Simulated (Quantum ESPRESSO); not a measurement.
## TaSe2: fields calculation (part 1 of 2)

- system: TaSe2 (P-3m1, 3 atoms in the cell)
- method: Kohn-Sham DFT of a periodic cell, BLYP with D3M, SSSP 1.3 efficiency PBE, no spin polarisation (Quantum ESPRESSO 7.5)

The structure derives from a Materials Project entry.

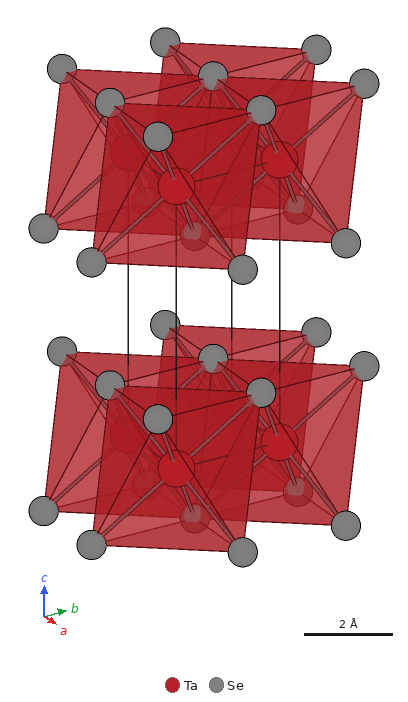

The input geometry (polyhedral view of the cell of the calculation, seen slightly off an axis; polyhedra are completed across the faces of the cell).

Input file:
```
&CONTROL
  calculation = 'scf'
  prefix = 'pwscf'
  outdir = './tmp'
  pseudo_dir = './pseudo'
  tprnfor = .true.
  tstress = .true.
  disk_io = 'low'
/
&SYSTEM
  ibrav = 0
  nat = 3
  ntyp = 2
  ecutwfc = 55
  ecutrho = 440
  nbnd = 19
  input_dft = 'blyp'
  occupations = 'smearing'
  smearing = 'mv'
  degauss = 0.00999582
  vdw_corr = 'grimme-d3'
  dftd3_version = 5
/
&ELECTRONS
  conv_thr = 6d-10
  electron_maxstep = 120
  mixing_beta = 0.5
  mixing_mode = 'TF'
/
ATOMIC_SPECIES
Ta   180.9479 Ta_pbe_v1.uspp.F.UPF
Se    78.9710 Se_pbe_v1.uspp.F.UPF
CELL_PARAMETERS angstrom
   3.5098476785    0.0000000000    0.0000000000
  -1.7549238393    3.0396172530    0.0000000000
   0.0000000000    0.0000000000    6.5995988500
ATOMIC_POSITIONS crystal
Ta     0.0000000000    0.0000000000    0.0000000000
Se     0.3333333333    0.6666666667    0.2466072700
Se     0.6666666667    0.3333333333    0.7533927300
K_POINTS automatic
9 9 4 0 0 0
```

File pp_density.in:
```
&INPUTPP
  prefix = 'pwscf'
  outdir = './tmp'
  filplot = 'density.dat'
  plot_num = 0
/
&PLOT
  nfile = 1
  filepp(1) = 'density.dat'
  iflag = 3
  output_format = 6
  fileout = 'density.cube'
/
```

File pp_potential.in:
```
&INPUTPP
  prefix = 'pwscf'
  outdir = './tmp'
  filplot = 'potential.dat'
  plot_num = 11
/
&PLOT
  nfile = 1
  filepp(1) = 'potential.dat'
  iflag = 3
  output_format = 6
  fileout = 'potential.cube'
/
```

File pp_potential_ks.in:
```
&INPUTPP
  prefix = 'pwscf'
  outdir = './tmp'
  filplot = 'potential_ks.dat'
  plot_num = 1
/
&PLOT
  nfile = 1
  filepp(1) = 'potential_ks.dat'
  iflag = 3
  output_format = 6
  fileout = 'potential_ks.cube'
/
```

Hardware: 1 thread of Arm Neoverse V1, 24 GiB of memory available, shared host.

Run as:
```bash
OMP_NUM_THREADS=1 pw.x -in pw.in > pw.out
OMP_NUM_THREADS=1 pp.x -in pp_density.in > pp_density.out
OMP_NUM_THREADS=1 pp.x -in pp_potential.in > pp_potential.out
OMP_NUM_THREADS=1 pp.x -in pp_potential_ks.in > pp_potential_ks.out
```

Log:
```
This program is part of the open-source Quantum ESPRESSO suite
     for quantum simulation of materials; please cite
         "P. Giannozzi et al., J. Phys.:Condens. Matter 21 395502 (2009);
         "P. Giannozzi et al., J. Phys.:Condens. Matter 29 465901 (2017);
         "P. Giannozzi et al., J. Chem. Phys. 152 154105 (2020);
          URL
     in publications or presentations arising from this work. More details at

     IMPORTANT: XC functional enforced from input :
     Exchange-correlation= BLYP
                           (   1   3   1   3   0   0   0)
     Any further DFT definition will be discarded
     Please, verify this is what you really want

     Message from routine setup:
     using ibrav=0 with symmetry is DISCOURAGED, use correct ibrav instead

     G-vector sticks info
     --------------------
     sticks:   dense  smooth     PW     G-vecs:    dense   smooth      PW
     Sum        1345     673    199                74051    26219    4299

     Using Slab Decomposition

     bravais-lattice index     =            0
     lattice parameter (alat)  =       6.6327  a.u.
     unit-cell volume          =     475.1397 (a.u.)^3
     number of atoms/cell      =            3
     number of atomic types    =            2
     number of electrons       =        25.00
     number of Kohn-Sham states=           19
     kinetic-energy cutoff     =      55.0000  Ry
     charge density cutoff     =     440.0000  Ry
     scf convergence threshold =      6.0E-10
     mixing beta               =       0.5000
     number of iterations used =            8  TF        mixing
     Exchange-correlation= BLYP
                           (   1   3   1   3   0   0   0)

     celldm(1)=   6.632651  celldm(2)=   0.000000  celldm(3)=   0.000000
     celldm(4)=   0.000000  celldm(5)=   0.000000  celldm(6)=   0.000000

     crystal axes: (cart. coord. in units of alat)
               a(1) = (   1.000000   0.000000   0.000000 )
               a(2) = (  -0.500000   0.866025   0.000000 )
               a(3) = (   0.000000   0.000000   1.880309 )

     reciprocal axes: (cart. coord. in units 2 pi/alat)
               b(1) = (  1.000000  0.577350 -0.000000 )
               b(2) = (  0.000000  1.154701  0.000000 )
               b(3) = (  0.000000 -0.000000  0.531827 )

     PseudoPot. # 1 for Ta read from file:
     Ta_pbe_v1.uspp.F.UPF
     Pseudo is Ultrasoft + core correction, Zval = 13.0
     Generated by new atomic code, or converted to UPF format
     Using radial grid of  921 points,  7 beta functions with:
                l(1) =   0
                l(2) =   0
                l(3) =   1
                l(4) =   1
                l(5) =   2
                l(6) =   2
                l(7) =   3
     Q(r) pseudized with  6 coefficients,  rinner =    1.300   1.300   1.300
                                                       1.300   1.300   1.300
                                                       1.300

     PseudoPot. # 2 for Se read from file:
     Se_pbe_v1.uspp.F.UPF
     Pseudo is Ultrasoft + core correction, Zval =  6.0
     Generated by new atomic code, or converted to UPF format
     Using radial grid of  877 points,  6 beta functions with:
                l(1) =   0
                l(2) =   0
                l(3) =   1
                l(4) =   1
                l(5) =   2
                l(6) =   2
     Q(r) pseudized with  8 coefficients,  rinner =    1.300   1.300   1.300
                                                       1.300   1.300

     atomic species   valence    mass     pseudopotential
     Ta               13.00   180.94790     Ta( 1.00)
     Se                6.00    78.97100     Se( 1.00)

     12 Sym. Ops., with inversion, found

   Cartesian axes

     site n.     atom                  positions (alat units)
         1        Ta     tau(   1) = (   0.0000000   0.0000000   0.0000000  )
         2        Se     tau(   2) = (  -0.0000000   0.5773503   0.4636979  )
         3        Se     tau(   3) = (   0.5000000   0.2886751   1.4166113  )

     --------------------------------------------
     DFT-D3 Dispersion Correction (3-body terms):
     --------------------------------------------
       Reference C6 values for interpolation:

         atom   Coordination number   C6
         Se         0.000           427.35
         Se         0.990           427.57
         Se         1.981           421.05
         Ta         0.000          2327.65
         Ta         1.946          1319.50
         Ta         2.899           917.54

       Values used:

         atom   Coordination number  R0_AB[au]  C6      C8
         Ta         8.889            3.872    917.54 163439.10
         Se         3.534            3.332    421.05  29958.36
         Se         3.534            3.332    421.05  29958.36

         Molecular C6 ( Ry / a.u.^6 ) =      5075.13

     number of k points=    43  Marzari-Vanderbilt smearing, width (Ry)=  0.0100
                       cart. coord. in units 2pi/alat
        k(    1) = (   0.0000000   0.0000000   0.0000000), wk =   0.0061728
        k(    2) = (   0.0000000   0.0000000   0.1329569), wk =   0.0123457
        k(    3) = (   0.0000000   0.0000000  -0.2659137), wk =   0.0061728
        k(    4) = (   0.0000000   0.1283001   0.0000000), wk =   0.0370370
        k(    5) = (   0.0000000   0.1283001   0.1329569), wk =   0.0370370
        k(    6) = (   0.0000000   0.1283001  -0.2659137), wk =   0.0370370
        k(    7) = (   0.0000000   0.2566001   0.0000000), wk =   0.0370370
        k(    8) = (   0.0000000   0.2566001   0.1329569), wk =   0.0370370
        k(    9) = (   0.0000000   0.2566001  -0.2659137), wk =   0.0370370
        k(   10) = (   0.0000000   0.3849002   0.0000000), wk =   0.0370370
        k(   11) = (   0.0000000   0.3849002   0.1329569), wk =   0.0370370
        k(   12) = (   0.0000000   0.3849002  -0.2659137), wk =   0.0370370
        k(   13) = (   0.0000000   0.5132002   0.0000000), wk =   0.0370370
        k(   14) = (   0.0000000   0.5132002   0.1329569), wk =   0.0370370
        k(   15) = (   0.0000000   0.5132002  -0.2659137), wk =   0.0370370
        k(   16) = (   0.1111111   0.1924501   0.0000000), wk =   0.0370370
        k(   17) = (   0.1111111   0.1924501   0.1329569), wk =   0.0740741
        k(   18) = (   0.1111111   0.1924501  -0.2659137), wk =   0.0370370
        k(   19) = (   0.1111111   0.3207501   0.0000000), wk =   0.0740741
        k(   20) = (   0.1111111   0.3207501   0.1329569), wk =   0.0740741
        k(   21) = (   0.1111111   0.3207501  -0.2659137), wk =   0.0740741
        k(   22) = (   0.1111111   0.4490502   0.0000000), wk =   0.0740741
        k(   23) = (   0.1111111   0.4490502   0.1329569), wk =   0.0740741
        k(   24) = (   0.1111111   0.4490502  -0.2659137), wk =   0.0740741
        k(   25) = (   0.1111111   0.5773503   0.0000000), wk =   0.0370370
        k(   26) = (   0.1111111   0.5773503   0.1329569), wk =   0.0740741
        k(   27) = (   0.1111111   0.5773503  -0.2659137), wk =   0.0370370
        k(   28) = (   0.2222222   0.3849002   0.0000000), wk =   0.0370370
        k(   29) = (   0.2222222   0.3849002   0.1329569), wk =   0.0740741
        k(   30) = (   0.2222222   0.3849002  -0.2659137), wk =   0.0370370
        k(   31) = (   0.2222222   0.5132002   0.0000000), wk =   0.0740741
        k(   32) = (   0.2222222   0.5132002   0.1329569), wk =   0.0740741
        k(   33) = (   0.2222222   0.5132002  -0.2659137), wk =   0.0740741
        k(   34) = (   0.3333333   0.5773503   0.0000000), wk =   0.0123457
        k(   35) = (   0.3333333   0.5773503   0.1329569), wk =   0.0246914
        k(   36) = (   0.3333333   0.5773503  -0.2659137), wk =   0.0123457
        k(   37) = (   0.0000000   0.1283001  -0.1329569), wk =   0.0370370
        k(   38) = (   0.0000000   0.2566001  -0.1329569), wk =   0.0370370
        k(   39) = (   0.0000000   0.3849002  -0.1329569), wk =   0.0370370
        k(   40) = (   0.0000000   0.5132002  -0.1329569), wk =   0.0370370
        k(   41) = (  -0.1111111   0.3207501  -0.1329569), wk =   0.0740741
        k(   42) = (  -0.1111111   0.4490502  -0.1329569), wk =   0.0740741
        k(   43) = (  -0.2222222   0.5132002  -0.1329569), wk =   0.0740741

     Dense  grid:    74051 G-vectors     FFT dimensions: (  45,  45,  90)

     Smooth grid:    26219 G-vectors     FFT dimensions: (  32,  32,  60)

     Initial potential from superposition of free atoms

     starting charge      24.9987, renormalised to      25.0000

     negative rho (up, down):  9.370E-02 0.000E+00
     Starting wfcs are   21 randomized atomic wfcs

     Self-consistent Calculation

     iteration #  1     ecut=    55.00 Ry     beta= 0.50
     Davidson diagonalization with overlap
     ethr =  1.00E-02,  avg # of iterations =  3.5

     Threshold (ethr) on eigenvalues was too large:
     Diagonalizing with lowered threshold

     Davidson diagonalization with overlap
     ethr =  4.45E-04,  avg # of iterations =  1.4

     negative rho (up, down):  9.407E-02 0.000E+00

     total energy              =    -228.92676917 Ry
     estimated scf accuracy    <       0.11352263 Ry

     iteration #  2     ecut=    55.00 Ry     beta= 0.50
     Davidson diagonalization with overlap
     ethr =  4.54E-04,  avg # of iterations =  1.0

     negative rho (up, down):  9.587E-02 0.000E+00

     total energy              =    -228.93139020 Ry
     estimated scf accuracy    <       0.02360734 Ry

     iteration #  3     ecut=    55.00 Ry     beta= 0.50
     Davidson diagonalization with overlap
     ethr =  9.44E-05,  avg # of iterations =  1.9

     negative rho (up, down):  9.895E-02 0.000E+00

     total energy              =    -228.92961399 Ry
     estimated scf accuracy    <       0.01100201 Ry

     iteration #  4     ecut=    55.00 Ry     beta= 0.50
     Davidson diagonalization with overlap
     ethr =  4.40E-05,  avg # of iterations =  2.6

     negative rho (up, down):  9.812E-02 0.000E+00

     total energy              =    -228.93069725 Ry
     estimated scf accuracy    <       0.00074574 Ry

     iteration #  5     ecut=    55.00 Ry     beta= 0.50
     Davidson diagonalization with overlap
     ethr =  2.98E-06,  avg # of iterations =  4.9

     negative rho (up, down):  9.762E-02 0.000E+00

     total energy              =    -228.93086023 Ry
     estimated scf accuracy    <       0.00052321 Ry

     iteration #  6     ecut=    55.00 Ry     beta= 0.50
     Davidson diagonalization with overlap
     ethr =  2.09E-06,  avg # of iterations =  1.8

     negative rho (up, down):  9.782E-02 0.000E+00

     total energy              =    -228.93092130 Ry
     estimated scf accuracy    <       0.00001546 Ry

     iteration #  7     ecut=    55.00 Ry     beta= 0.50
     Davidson diagonalization with overlap
     ethr =  6.18E-08,  avg # of iterations =  5.0

     negative rho (up, down):  9.793E-02 0.000E+00

     total energy              =    -228.93093901 Ry
     estimated scf accuracy    <       0.00000622 Ry

     iteration #  8     ecut=    55.00 Ry     beta= 0.50
     Davidson diagonalization with overlap
     ethr =  2.49E-08,  avg # of iterations =  2.0

     negative rho (up, down):  9.791E-02 0.000E+00

     total energy              =    -228.93093999 Ry
     estimated scf accuracy    <       0.00000036 Ry

     iteration #  9     ecut=    55.00 Ry     beta= 0.50
     Davidson diagonalization with overlap
     ethr =  1.42E-09,  avg # of iterations =  3.7

     negative rho (up, down):  9.790E-02 0.000E+00

     total energy              =    -228.93094018 Ry
     estimated scf accuracy    <       0.00000007 Ry

     iteration # 10     ecut=    55.00 Ry     beta= 0.50
     Davidson diagonalization with overlap
     ethr =  2.86E-10,  avg # of iterations =  2.6

     negative rho (up, down):  9.790E-02 0.000E+00

     total energy              =    -228.93094020 Ry
     estimated scf accuracy    <          7.6E-09 Ry

     iteration # 11     ecut=    55.00 Ry     beta= 0.50
     Davidson diagonalization with overlap
     ethr =  3.02E-11,  avg # of iterations =  3.1

     negative rho (up, down):  9.790E-02 0.000E+00

     End of self-consistent calculation

          k = 0.0000 0.0000 0.0000 (  3263 PWs)   bands (ev):

   -59.3713 -25.8410 -25.8410 -25.7947  -5.1650  -3.8423   3.2359   6.2509
     6.2509   8.1624   9.3198   9.3198   9.4605   9.6143   9.6143  13.3145
    13.3145  13.8354  14.9470

          k = 0.0000 0.0000 0.1330 (  3263 PWs)   bands (ev):

   -59.3713 -25.8410 -25.8410 -25.7947  -5.0934  -3.9619   3.5880   6.2604
     6.2604   7.1772   9.2734   9.2734   9.6098   9.6098   9.9590  13.4232
    13.4232  14.5259  15.0678

          k = 0.0000 0.0000-0.2659 (  3282 PWs)   bands (ev):

   -59.3713 -25.8410 -25.8410 -25.7947  -5.0055  -4.0963   4.0758   6.2701
     6.2701   6.3245   9.2282   9.2282   9.6052   9.6052  10.1895  13.5344
    13.5344  15.1280  15.6107

          k = 0.0000 0.1283 0.0000 (  3287 PWs)   bands (ev):

   -59.3705 -25.8613 -25.8457 -25.7906  -5.0122  -3.8120   3.4453   5.8699
     6.3232   7.9144   8.3315   8.5880   9.4294  10.1363  10.3265  12.8817
    13.2775  14.6618  15.9013

          k = 0.0000 0.1283 0.1330 (  3266 PWs)   bands (ev):

   -59.3705 -25.8613 -25.8457 -25.7906  -4.9429  -3.9217   3.7692   5.7682
     6.3192   7.5299   7.9190   8.5940   9.6150  10.3402  10.5457  12.8575
    13.2362  15.2262  15.9821

          k = 0.0000 0.1283-0.2659 (  3272 PWs)   bands (ev):

   -59.3705 -25.8613 -25.8457 -25.7906  -4.8541  -4.0510   4.2640   5.4636
     6.3388   7.0516   7.8753   8.5352   9.6636  10.3189  10.8085  12.8218
    13.4140  15.9612  16.0929

          k = 0.0000 0.2566 0.0000 (  3258 PWs)   bands (ev):

   -59.3686 -25.9122 -25.8576 -25.7802  -4.5968  -3.7304   4.0065   5.3047
     6.1249   6.4258   7.9879   8.0569   9.1242  10.6104  10.8760  13.0201
    13.3959  15.8671  16.6046

          k = 0.0000 0.2566 0.1330 (  3253 PWs)   bands (ev):
```

The Quantum ESPRESSO run behind this (3 atoms in its input) took 76 s of wall time on one thread of Arm Neoverse V1. The machine was shared with other jobs.
